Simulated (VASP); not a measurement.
# HoZn: 7 runs along one coordinate

System: HoZn (Pm-3m, 2 atoms in the cell).
Method: Kohn-Sham DFT of a periodic cell, PBE, VASP PAW PBE potentials, recommended, spin-polarised (VASP 6.6.1).

The 7 runs differ only in the geometry, by an even scaling of the cell at fixed fractional positions. The structure derives from an entry of the Crystallography Open Database.

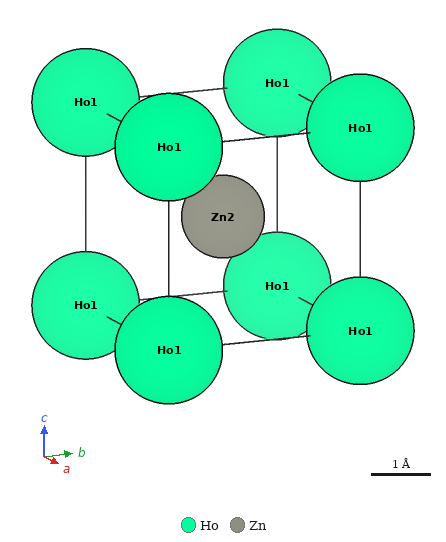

Figure 1. The structure of run 4 (spheres-only view of the cell of the calculation, seen slightly off an axis; atoms are numbered from 1 in the order of the input).

**INCAR of run 4**
```
ALGO = Normal ; EDIFF = 1E-7
ENCUT = 520 ; GGA = PE
ISIF = 2 ; ISMEAR = -1
ISPIN = 2 ; LASPH = T
LCHARG = F ; LMAXMIX = 6
LORBIT = 11 ; LREAL = F
LWAVE = F ; MAGMOM = 4 0
NBANDS = 28 ; NELM = 150
PREC = Accurate ; SIGMA = 0.05
```

**KPOINTS of run 4**
```
k-points
0
Gamma
  8 8 8
```

**POSCAR of run 4**
```
HoZn
1.0
    3.5480000000      0.0000000000      0.0000000000
    0.0000000000      3.5480000000      0.0000000000
    0.0000000000      0.0000000000      3.5480000000
Ho Zn
1 1
Direct
    0.0000000000      0.0000000000      0.0000000000
    0.5000000000      0.5000000000      0.5000000000
```

Command:
```bash
cat potpaw_PBE.64/Ho/POTCAR potpaw_PBE.64/Zn/POTCAR > POTCAR
mpirun -np 1 vasp_std > vasp.out
```

Run 5 has the same physical settings and fractional positions; its lattice vectors (Å) are:
```
   3.571497    0.000000    0.000000
   0.000000    3.571497    0.000000
   0.000000    0.000000    3.571497
```

**Results, with one run withheld**

| run | volume per atom (Å³) | free energy per atom, from the lowest run given (meV) | pressure (GPa) |
| --- | --- | --- | --- |
| 1 | 20.992 | 50.49 | 6.79 |
| 2 | 21.438 | 33.45 | 5.30 |
| 3 | 21.885 | 20.39 | 3.96 |
| 4 | 22.332 | 10.85 | 2.77 |
| 5 | 22.778 | ? | ? |
| 6 | 23.225 | 0.96 | 0.72 |
| 7 | 23.672 | 0.00 | −0.14 |

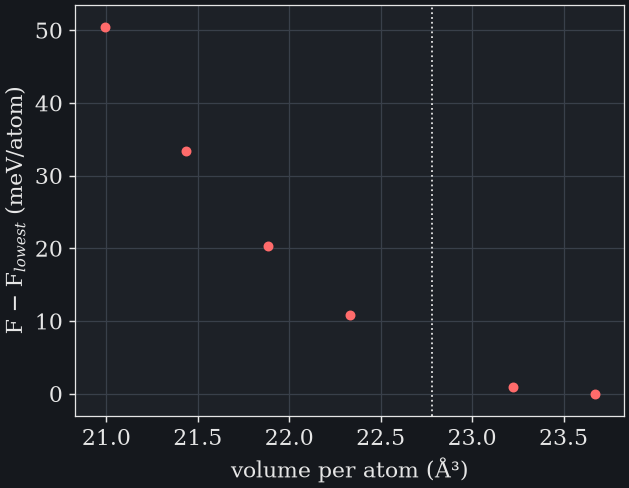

Figure 2. Free energy per atom of the runs given; the dotted line marks run 5.

What should run 5 give?

A cubic polynomial in V^(−2/3) (the Birch–Murnaghan form), fitted to the 6 runs given, misses them by at most 0.02 meV per atom. With x = V^(−2/3) − 0.12651 Å⁻², it reads F = 12.852 + 5110.8 x + 5.1588e+05 x² + 1.6594e+06 x³ (meV per atom). At run 5 it gives 4.49 meV per atom, and the run itself gives 4.49. The slope of the fit gives a pressure −dF/dV of 1.75 GPa there, and the run prints 1.69 GPa. The two needn't agree exactly: the fit is approximate, and the printed stress carries an error of its own. The fit has its minimum at 23.632 Å³ per atom, where V d²F/dV² gives 43.6 GPa: the bulk modulus at this level, since symmetry fixes the shape and the positions.

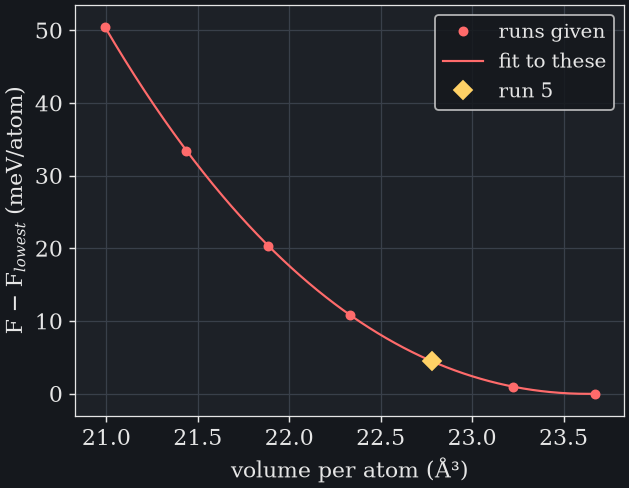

Figure 3. The fit and the withheld run.

**OSZICAR and lines of OUTCAR (run 5)**
```
N       E                     dE             d eps       ncg     rms          rms(c)
DAV:   1     0.190957252475E+03    0.19096E+03   -0.12631E+04  5416   0.616E+03
DAV:   2     0.206208440910E+02   -0.17034E+03   -0.15237E+03  4908   0.496E+02
DAV:   3    -0.431855058260E+01   -0.24939E+02   -0.23910E+02  4888   0.123E+02
DAV:   4    -0.729217252325E+01   -0.29736E+01   -0.29140E+01  7400   0.306E+01
DAV:   5    -0.750036326180E+01   -0.20819E+00   -0.20558E+00  6400   0.973E+00    0.341E+01
DAV:   6    -0.137505228205E+02   -0.62502E+01   -0.26527E+01  4668   0.112E+02    0.811E+01
DAV:   7    -0.785214850988E+01    0.58984E+01   -0.13195E+01  4864   0.207E+02    0.221E+01
[...]
DAV:  17    -0.834024644847E+01   -0.17526E-02   -0.17308E-04  6724   0.296E-01    0.796E-01
DAV:  18    -0.834115456917E+01   -0.90812E-03   -0.22536E-04  5668   0.451E-01    0.295E-01
DAV:  19    -0.834115445828E+01    0.11090E-06   -0.51326E-05  6752   0.747E-02    0.198E-01
DAV:  20    -0.834113215655E+01    0.22302E-04   -0.61705E-05  6928   0.116E-01    0.849E-02
DAV:  21    -0.834113438797E+01   -0.22314E-05   -0.86224E-06  6880   0.339E-02    0.362E-02
DAV:  22    -0.834113570814E+01   -0.13202E-05   -0.22620E-06  5928   0.170E-02    0.205E-02
DAV:  23    -0.834113510183E+01    0.60631E-06   -0.26924E-07  4832   0.855E-03    0.263E-02
DAV:  24    -0.834113581963E+01   -0.71781E-06   -0.25258E-07  3992   0.152E-02    0.219E-03
DAV:  25    -0.834113580814E+01    0.11493E-07   -0.58288E-08  2676   0.269E-03
   1 F= -.83411358E+01 E0= -.83077958E+01  d E =-.666800E-01  mag=     3.5165
[... from OUTCAR:]
  free energy    TOTEN  =        -8.34113581 eV
  energy without entropy =       -8.27445584  energy(sigma->0) =       -8.30779582
 E-fermi :   2.6148     XC(G=0): -10.6963     alpha+bet : -8.6862
  free  energy   TOTEN  =        -8.3411358081 eV
  energy  without entropy=       -8.2744558368  energy(sigma->0) =       -8.30779582
```

Wall times with 2 atoms in the input: PBE single point, 88 s; PBE equation of state (6 runs), 83 s to 1.7 min each. They ran on one MPI rank of Intel Xeon Platinum 8559C (Emerald Rapids). Each time covers all that its run computed. The hosts were shared with other jobs, which can slow a run.
